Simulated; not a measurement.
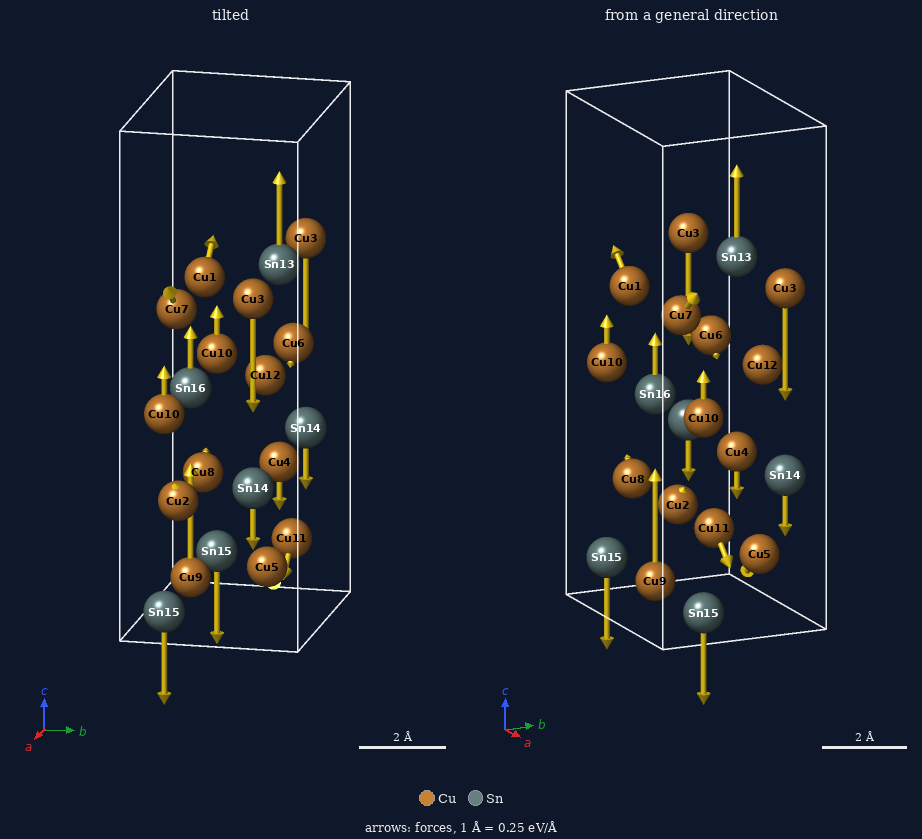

We look at a spheres-only model of the crystal slightly off an axis and from a general direction. The simulation cell is outlined; an atom on or near a face, edge or corner is repeated at each equivalent position. The arrows are the computed forces on the atoms.

System: Cu$_{3}$Sn. Electronic-structure method: DFT PBEsol, scalar-relativistic, plane waves, PAW. Parameters: wavefunction cutoff 420 eV, k-point mesh 7×9×4, Gaussian smearing of 0.15 eV, no spin polarisation.

### Are the atoms in equilibrium?

No. The atoms still feel forces of up to about 0.58 eV/Å, far above a usual threshold of 0.01 to 0.03 eV/Å.

### Name the atom under the greatest force.

Cu3 and Cu9, about 0.58 eV/Å.

Origin of the cell: a structure listed in the Materials Project. The crystal was then opened or pressed together across a cut. It was run through an electronic-structure code as a DFT input.

Cost: the PBEsol single point behind this (16 atoms in its input) needed 99 s (wall time) on 2 threads of Arm Neoverse V2, with a peak memory of 2.1 GiB. The host was shared, so the time is rough. The program was a development build.
